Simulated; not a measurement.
**Geometry relaxation, with input and output: LuN (part 1 of 2)**

LuN (Fm-3m, 2 atoms in the cell), computed with DFT, PBEsol, PAW with the program's default frozen-core files, scalar-relativistic, no spin polarisation.

The structure derives from an entry of the Crystallography Open Database. It belongs to a series of runs on one base structure; here: cell and atoms relaxed, PAW files. Figures and captions count atoms from 1; the log counts them from 0 in places.

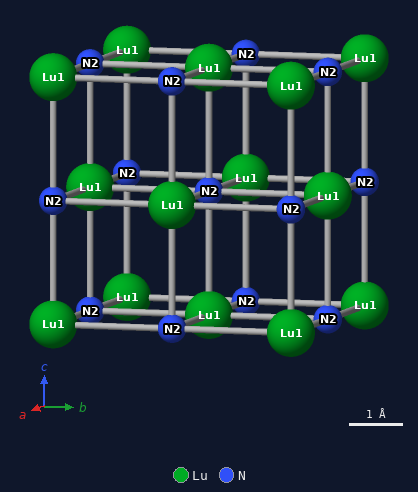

**Figure 1.** The starting structure (ball-and-stick view of the cell 4 times as large as that of the calculation, set on its symmetry axes, seen slightly off an axis; atoms are numbered from 1 in the order of the input). An atom can appear more than once, as a periodic image.

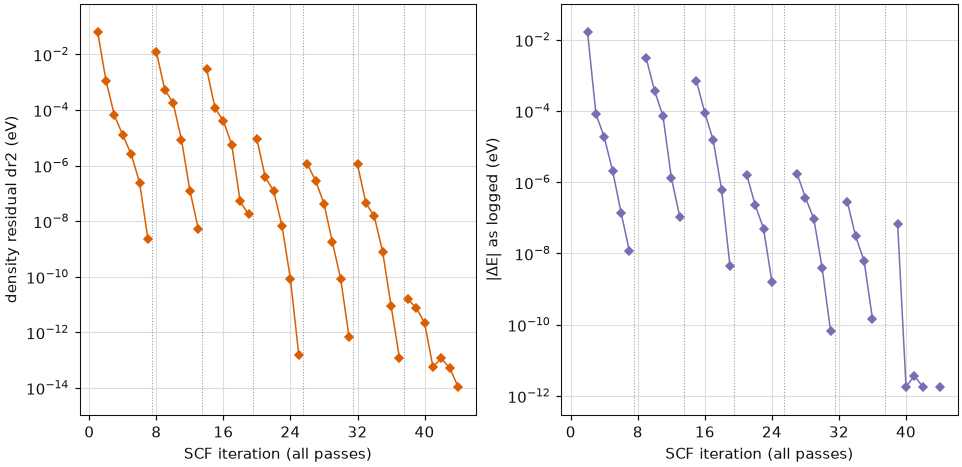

**Figure 2.** Convergence of the self-consistent field: density residual dr2 and size of the energy change against the SCF iteration. The dotted lines part the SCF passes of the relaxation: geometry steps, rejected trials and re-solves on a re-selected basis. The 7 passes take 6 to 7 iterations each, 44 in all.

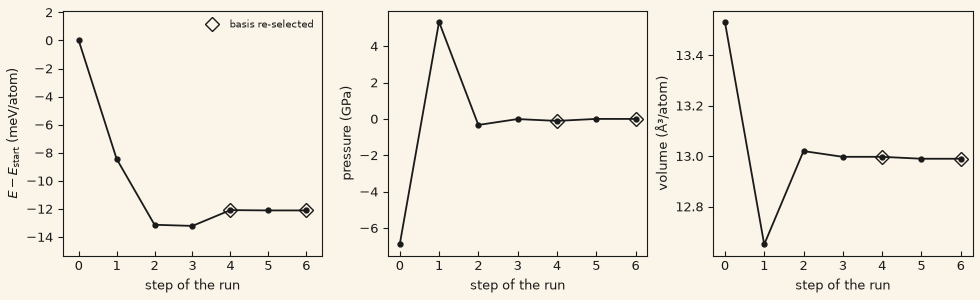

**Figure 3.** Progress of the relaxation, step by step (the first geometry is step 0 here and step 1 in the log).

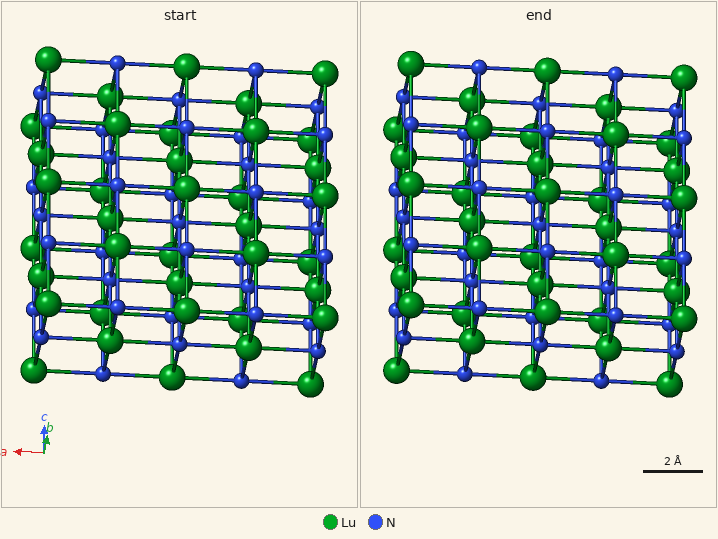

**Figure 4.** Before (left) and after (right) the relaxation, at one scale (ball-and-stick view of the cell 4 times as large as that of the calculation, set on its symmetry axes, repeated 2 × 1 × 2, seen at an oblique angle). Over 4 geometry steps the energy falls by 12.1 meV per atom. All forces vanish by symmetry, so only the cell relaxes. Pressure: −6.90 GPa at the start and 0.00 GPa at the end. 1 further SCF at an unchanged geometry re-selected the plane-wave basis for the new cell. No atom moves by more than 0.005 Å relative to the cell. The drawn cell changes as follows: a = b = c 4.766 → 4.701 Å (−1.4 %); the volume changes by −4.0 %. Among the contacts that change: Lu1–N2 2.383 → 2.351 Å. The space group stays Fm-3m (No. 225). The energy change given includes the shifts at the re-selections in mid-walk, which come without any move. A last SCF at the same geometry on a re-selected plane-wave basis shifts the energy by next to nothing (0.0 meV per atom). (Atoms are counted from 1 in the order of the input.)

The input and output of the run follow.

### Input file
```yaml
crystal:
  lattice:
    - [0.0, 2.383, 2.383]
    - [2.383, 0.0, 2.383]
    - [2.383, 2.383, 0.0]
  atoms:
    - { symbol: Lu, position: [0.0, 0.0, 0.0] }
    - { symbol: "N", position: [0.5, 0.5, 0.5] }
kpoints:
  mp_grid: { grid: [11, 11, 11] }
scf:
  occupations: { method: fermi_dirac, width: 0.02 }
hamiltonian:
  xc: pbesol
  pseudopotentials: { kind: paw }
output:
  forces: true
  stress: true
relax:
  f_tol: 0.005
  max_steps: 50
  cell: {}
```

Command:
```bash
dft run input.yaml --threads 1 --pin off --max-ram 2048MiB --backend cpu --events-out ev --progress --plain --runs-dir out
```

### Output
```
Engine: dft, aarch64-unknown-linux-gnu
Pseudopotentials: kind: paw
Pseudopotential: Lu, paw, valence charge 25, recommended cutoff 420 eV (normal), Lu.paw
Pseudopotential: N, paw, valence charge 5, recommended cutoff 420 eV (normal), N.paw
Functional definition: PBEsol
  exchange = pbesol_x
  correlation = pbesol_c
Crystal: 2 atoms, lattice volume = 27.065 Å³
Basis set: ecut = 420 eV, 531 PW (Γ), exchange–correlation on 48×48×48 points (8 copies of the dense FFT grid, shifted against one another)
Bands: 19, of which v1, the nominal top of the filled ones, is band 15 counted from 1 (14 counted from 0)
Symmetry: 48 space group operations
Space group: Fm-3m (ITA 225), of the structure as read, at distance tolerance 3.0e-5 Å
k-points: 56 of 1331
Non-local potential: Lu, projectors of the file, l = 0: 3, l = 1: 2, l = 2: 2, l = 3: 3
Non-local potential: N, projectors of the file, l = 0: 2, l = 1: 2, l = 2: 1
PAW form: soft (Blöchl's): semilocal exchange-correlation on the pseudo side does not see the compensation charge
PAW frozen core: Lu, regenerated for the run's functional, and the local potential with it (the file was generated under x = pbe(κ = 0.804, μ = 0.2195149727645171), c = pbe(β = 0.06672455060314922))
PAW frozen core: N, regenerated for the run's functional, and the local potential with it (the file was generated under x = pbe(κ = 0.804, μ = 0.2195149727645171), c = pbe(β = 0.06672455060314922))
PAW one-centre angular grid: Lu, 590 points (default); XC on 64 Gauss nodes
PAW one-centre angular grid: N, 110 points (default); XC on 64 Gauss nodes
Initial density: superposition of atomic densities (neutral atoms: chi_scale 0, normalization atom), corrected by the library's trained network
Initial wavefunctions: pseudopotential atomic-orbital guess
Functional: x = pbesol(κ = 0.804, μ = 0.12345679012345678), c = pbesol(β = 0.046)
SCF iter   1: F=—  HF=-14993.819473 eV  |F-HF|=—  |Δ(HF+E_count)|=         —  Δρ=1.45e-2  dr2=6.39e-2  ethr=1.77e-3  ⟨swp⟩=5.2  Hψ=6140  notcnv=0
preconditioner: auto → none  [insulator: Δε(μ)=0.242 eV  Ē_g=14.294 eV  σ=0.020 eV  W_gap=0.75  n_scr=14 (ndim 8)  ℏωp=37.8 eV  f_vac=0.000  D(μ)=0.17/eV (n_scr^D=0)  ε∞_Penn≈8.0]
SCF iter   2: F=—  HF=-14993.803004 eV  |F-HF|=—  |Δ(HF+E_count)|=   1.65e-2  Δρ=2.02e-3  dr2=1.10e-3  ethr=2.13e-4  ⟨swp⟩=2.9  Hψ=2647  notcnv=0
SCF iter   3: F=—  HF=-14993.802920 eV  |F-HF|=—  |Δ(HF+E_count)|=   8.36e-5  Δρ=6.81e-4  dr2=6.40e-5  ethr=3.65e-6  ⟨swp⟩=2.7  Hψ=2135  notcnv=0
SCF iter   4: F=—  HF=-14993.802902 eV  |F-HF|=—  |Δ(HF+E_count)|=   1.82e-5  Δρ=3.64e-4  dr2=1.23e-5  ethr=2.13e-7  ⟨swp⟩=3.3  Hψ=2581  notcnv=0
SCF iter   5: F=—  HF=-14993.802900 eV  |F-HF|=—  |Δ(HF+E_count)|=   2.07e-6  Δρ=1.36e-4  dr2=2.56e-6  ethr=4.09e-8  ⟨swp⟩=2.7  Hψ=2175  notcnv=0
SCF iter   6: F=—  HF=-14993.802900 eV  |F-HF|=—  |Δ(HF+E_count)|=   1.41e-7  Δρ=3.61e-5  dr2=2.43e-7  ethr=8.53e-9  ⟨swp⟩=1.3  Hψ=1149  notcnv=0
SCF iter   7: F=-14993.802900 eV  HF=-14993.802900 eV  |F-HF|=4.43e-9  |Δ(HF+E_count)|=   1.16e-8  Δρ=5.19e-6  dr2=2.24e-9  ethr=3.33e-10  ⟨swp⟩=6.4  Hψ=5522  notcnv=0
SCF 1 converged in 7 iterations: F = -14993.802900 eV  dr2 = 2.24e-9
  greatest PAW one-centre occupation: 0.998 electrons in one spin orbital (limit 2), on the Lu atom at site 0 (counted from 0), in its partial waves of l = 0
relax step   1: F+E_penalty+E_count = -14993.80290013 eV  Δ(F+E_penalty+E_count) = +0.000e0 eV  max|allowed force component| = 2.761e-29 eV/Å  Δτ_max = 0.0000 Å  P = -6.899 GPa  Ω = 27.065 Å³  (7 SCF iters, dr2 threshold 1.00e-7 eV, accepted)
Crystal: 2 atoms, lattice volume = 25.300 Å³
Initial density: handed on by an earlier stage of this run
Initial wavefunctions: those handed on with the density
iter 1 solved again at ethr=4.15e-5 eV; its pass at ethr=3.10e-3 eV (dr2=1.25e-2 eV) is discarded
SCF iter   1: F=—  HF=-14993.823283 eV  |F-HF|=—  |Δ(HF+E_count)|=         —  Δρ=7.97e-3  dr2=1.25e-2  ethr=4.15e-5  ⟨swp⟩=2.4  Hψ=8669  notcnv=0
preconditioner: auto → none  [insulator: Δε(μ)=0.241 eV  Ē_g=14.505 eV  σ=0.020 eV  W_gap=0.75  n_scr=14 (ndim 8)  ℏωp=39.1 eV  f_vac=0.000  D(μ)=0.17/eV (n_scr^D=0)  ε∞_Penn≈8.3]
SCF iter   2: F=—  HF=-14993.820213 eV  |F-HF|=—  |Δ(HF+E_count)|=   3.07e-3  Δρ=1.57e-3  dr2=5.41e-4  ethr=4.15e-5  ⟨swp⟩=4.0  Hψ=2879  notcnv=0
SCF iter   3: F=—  HF=-14993.819847 eV  |F-HF|=—  |Δ(HF+E_count)|=   3.66e-4  Δρ=1.23e-3  dr2=1.81e-4  ethr=1.80e-6  ⟨swp⟩=3.3  Hψ=2918  notcnv=0
SCF iter   4: F=—  HF=-14993.819773 eV  |F-HF|=—  |Δ(HF+E_count)|=   7.30e-5  Δρ=2.44e-4  dr2=8.50e-6  ethr=6.03e-7  ⟨swp⟩=2.4  Hψ=2262  notcnv=0
SCF iter   5: F=—  HF=-14993.819775 eV  |F-HF|=—  |Δ(HF+E_count)|=   1.35e-6  Δρ=4.13e-5  dr2=1.26e-7  ethr=2.83e-8  ⟨swp⟩=2.9  Hψ=1969  notcnv=0
SCF iter   6: F=-14993.819775 eV  HF=-14993.819775 eV  |F-HF|=1.02e-8  |Δ(HF+E_count)|=   1.08e-7  Δρ=5.63e-6  dr2=5.43e-9  ethr=4.19e-10  ⟨swp⟩=6.4  Hψ=5433  notcnv=0
SCF 2 converged in 6 iterations: F = -14993.819775 eV  dr2 = 5.43e-9
relax step   2: F+E_penalty+E_count = -14993.81977492 eV  Δ(F+E_penalty+E_count) = -1.687e-2 eV  max|allowed force component| = 4.207e-30 eV/Å  Δτ_max = 0.0000 Å  P = +5.333 GPa  Ω = 25.300 Å³  energy of the carried Pulay correction = +4.341e-3 eV  (6 SCF iters, dr2 threshold 2.00e-7 eV, accepted)
Crystal: 2 atoms, lattice volume = 26.040 Å³
iter 1 solved again at ethr=9.13e-6 eV; its pass at ethr=3.10e-3 eV (dr2=2.74e-3 eV) is discarded
SCF iter   1: F=—  HF=-14993.829946 eV  |F-HF|=—  |Δ(HF+E_count)|=         —  Δρ=3.73e-3  dr2=3.01e-3  ethr=9.13e-6  ⟨swp⟩=2.2  Hψ=7904  notcnv=0
preconditioner: auto → none  [insulator: Δε(μ)=0.241 eV  Ē_g=14.488 eV  σ=0.020 eV  W_gap=0.76  n_scr=14 (ndim 8)  ℏωp=38.5 eV  f_vac=0.000  D(μ)=0.17/eV (n_scr^D=0)  ε∞_Penn≈8.1]
SCF iter   2: F=—  HF=-14993.829258 eV  |F-HF|=—  |Δ(HF+E_count)|=   6.89e-4  Δρ=6.82e-4  dr2=1.18e-4  ethr=9.13e-6  ⟨swp⟩=3.9  Hψ=2846  notcnv=0
SCF iter   3: F=—  HF=-14993.829170 eV  |F-HF|=—  |Δ(HF+E_count)|=   8.81e-5  Δρ=5.58e-4  dr2=4.03e-5  ethr=3.94e-7  ⟨swp⟩=3.1  Hψ=2347  notcnv=0
SCF iter   4: F=—  HF=-14993.829155 eV  |F-HF|=—  |Δ(HF+E_count)|=   1.49e-5  Δρ=1.84e-4  dr2=5.57e-6  ethr=1.34e-7  ⟨swp⟩=2.4  Hψ=1928  notcnv=0
SCF iter   5: F=—  HF=-14993.829154 eV  |F-HF|=—  |Δ(HF+E_count)|=   6.11e-7  Δρ=1.92e-5  dr2=5.16e-8  ethr=1.86e-8  ⟨swp⟩=2.4  Hψ=1922  notcnv=0
SCF iter   6: F=-14993.829154 eV  HF=-14993.829154 eV  |F-HF|=1.75e-8  |Δ(HF+E_count)|=   4.39e-9  Δρ=9.18e-6  dr2=1.74e-8  ethr=1.72e-10  ⟨swp⟩=6.0  Hψ=5285  notcnv=0
SCF 3 converged in 6 iterations: F = -14993.829154 eV  dr2 = 1.74e-8
relax step   3: F+E_penalty+E_count = -14993.82915398 eV  Δ(F+E_penalty+E_count) = -9.379e-3 eV  max|allowed force component| = 1.920e-29 eV/Å  Δτ_max = 0.0000 Å  P = -0.332 GPa  Ω = 26.040 Å³  energy of the carried Pulay correction = +2.485e-3 eV  (6 SCF iters, dr2 threshold 2.00e-7 eV, accepted)
Crystal: 2 atoms, lattice volume = 25.995 Å³
iter 1 solved again at ethr=3.25e-8 eV; its pass at ethr=3.10e-3 eV (dr2=9.74e-6 eV) is discarded
SCF iter   1: F=—  HF=-14993.829317 eV  |F-HF|=—  |Δ(HF+E_count)|=         —  Δρ=2.05e-4  dr2=8.81e-6  ethr=3.25e-8  ⟨swp⟩=3.0  Hψ=7395  notcnv=0
preconditioner: auto → none  [insulator: Δε(μ)=0.239 eV  Ē_g=14.464 eV  σ=0.020 eV  W_gap=0.76  n_scr=14 (ndim 8)  ℏωp=38.5 eV  f_vac=0.000  D(μ)=0.18/eV (n_scr^D=0)  ε∞_Penn≈8.1]
SCF iter   2: F=—  HF=-14993.829315 eV  |F-HF|=—  |Δ(HF+E_count)|=   1.61e-6  Δρ=4.02e-5  dr2=3.78e-7  ethr=2.94e-8  ⟨swp⟩=2.9  Hψ=2235  notcnv=0
iter 3 did not close the SCF: its close was put off for the readings that it lacked (scf_convergence_deferred on its scf_iter line)
SCF iter   3: F=-14993.829315 eV  HF=-14993.829315 eV  |F-HF|=1.75e-7  |Δ(HF+E_count)|=   2.32e-7  Δρ=3.02e-5  dr2=1.20e-7  ethr=1.26e-9  ⟨swp⟩=3.5  Hψ=2524  notcnv=0
iter 4 did not close the SCF: its close was put off for the readings that it lacked (scf_convergence_deferred on its scf_iter line)
SCF iter   4: F=-14993.829315 eV  HF=-14993.829315 eV  |F-HF|=6.31e-10  |Δ(HF+E_count)|=   5.01e-8  Δρ=6.21e-6  dr2=6.56e-9  ethr=3.99e-10  ⟨swp⟩=2.4  Hψ=2142  notcnv=0
iter 5 did not close the SCF: its close was put off for the readings that it lacked (scf_convergence_deferred on its scf_iter line)
SCF iter   5: F=-14993.829315 eV  HF=-14993.829315 eV  |F-HF|=3.66e-10  |Δ(HF+E_count)|=   1.61e-9  Δρ=1.12e-6  dr2=8.17e-11  ethr=2.19e-11  ⟨swp⟩=2.6  Hψ=1916  notcnv=0
SCF iter   6: F=-14993.829315 eV  HF=-14993.829315 eV  |F-HF|=3.64e-12  |Δ(HF+E_count)|=    0.00e0  Δρ=4.81e-8  dr2=1.50e-13  ethr=1.00e-12  ⟨swp⟩=2.3  Hψ=4504  notcnv=0
SCF 4 converged in 6 iterations: F = -14993.829315 eV  dr2 = 1.50e-13
```

The run behind this (2 atoms in its input) needed 12 s of wall time on one thread of Arm Neoverse V2, with a peak memory of 0.32 GiB. The host was shared with other jobs. The program was a development build.
